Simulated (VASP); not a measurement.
TiAl

```
Ti Al
1.0
     2.83730   -2.83730    0.00000
     2.83730    2.83730    0.00000
     0.00000    0.00000    4.05910
Ti Al
2 2
Direct
  0.00235 0.00000 0.99459
  0.50235 0.50000 0.99459
  0.50807 0.00216 0.50543
  0.00807 0.50216 0.50543
```

Space group P1; changed on purpose from its base cell (atoms moved at random by about 0.05 A); computed pressure about −4 GPa in this cell.

These are results of Kohn-Sham DFT of a periodic cell, PBEsol, VASP PAW PBE potentials, recommended (VASP 6.6.1), not measurements.

> What will maps of the valence pseudo-density and electron localisation function show?

Ti–Al (2.87 Å): the density is about 0.19 e/Å³ at the midpoint; the ELF is about 0.40 at the midpoint.

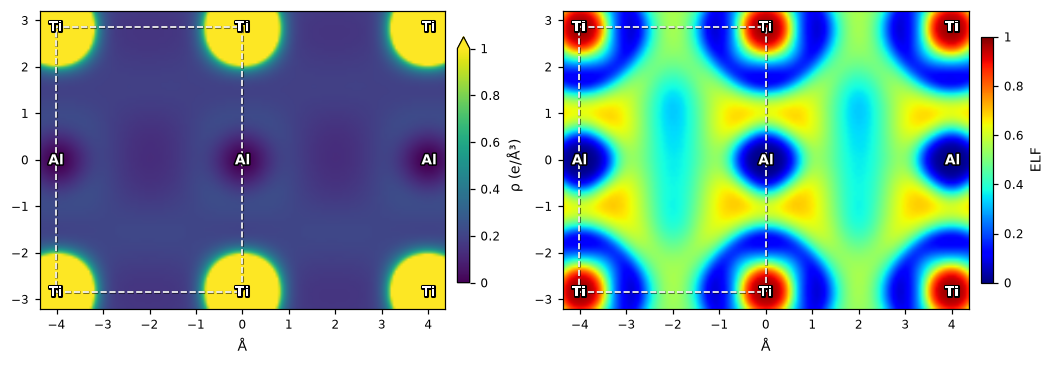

Computed valence pseudo-density and electron localisation function on the (101) plane of the standardised cell, in this order. 

Cost: the PBEsol single point behind this (2 atoms in its input) took 2.5 min on one MPI rank of AMD EPYC 7R43 (Zen 3). Command: `mpirun -np 1 vasp_std > vasp.out`. The host was shared, so the time is rough.
